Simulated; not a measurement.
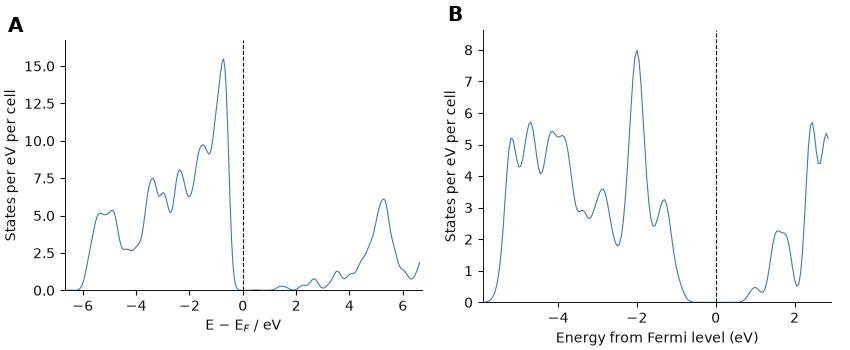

Two computed total densities of states (energies from the Fermi level, put mid-gap where there is a gap; curves built from the levels of the k mesh are broadened by Gaussians of 0.3 to 0.4 eV).

Match each plot to its system.
1. In2O3, space group R-3c, 10 atoms in the cell, epitaxial (xy) strain +2.0%; PBE, the program
2. CaTiO3, space group Pm-3m (No. 221), 5 atoms in the cell, cubic perovskite type, hydrostatic strain +2.0%; PBE, the program

A is 1 (In2O3: gap 1.0 eV, 10 atoms in the cell); B is 2 (CaTiO3: gap 1.8 eV, 5 atoms in the cell).

Of two timed runs behind this (PBE single point), the shorter needed 1.1 s of wall time and the longer 5.1 s, on 2 threads of AMD EPYC 7R13 (Zen 3). Shared hosts; development build.
